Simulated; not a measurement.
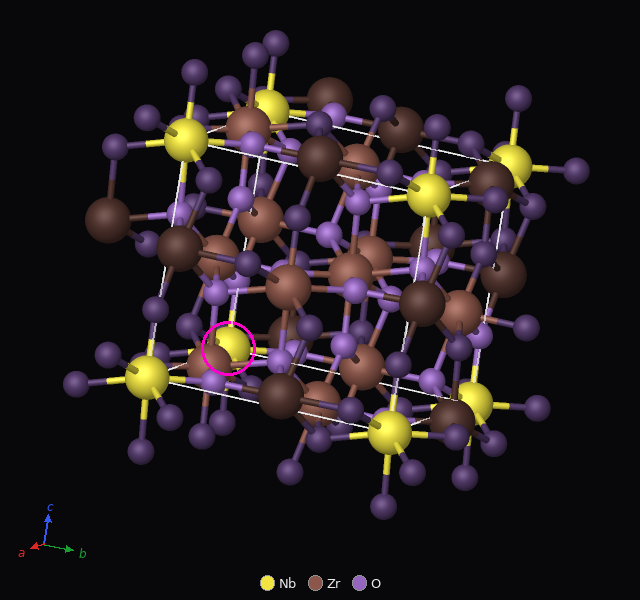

An orthographic ball-and-stick view of the structure, slightly off an axis. The wireframe shows the simulation cell. Atoms of adjacent cells appear where they bond to atoms in the box, in fainter colours.

Cell dimensions are a = 6.728 Å, b = 7.311 Å, c = 7.311 Å, α = 90.92°, β = 116.26°, γ = 116.26°.

The composition is Zr7NbO16.

### What does the coordination shell of Zr look like?

Seven O at about 2.0 to 2.3 Å. Some metal-metal contacts may not be counted.

### What extended units do the bonds make?

The bonds build a three-dimensional framework.

It derives from a structure listed in the Materials Project, repeated into a supercell with a point defect put in. The atoms were relaxed in a fixed cell with DFT PBEsol, scalar-relativistic, plane waves, PAW.

Run time: the PBEsol relaxation behind this (24 atoms in its input) took 28 s of wall time on 8 threads of Intel Xeon Platinum 8581C (Emerald Rapids), with a peak memory of 1.6 GiB. The host was shared, so the time is rough. The program was a development build.
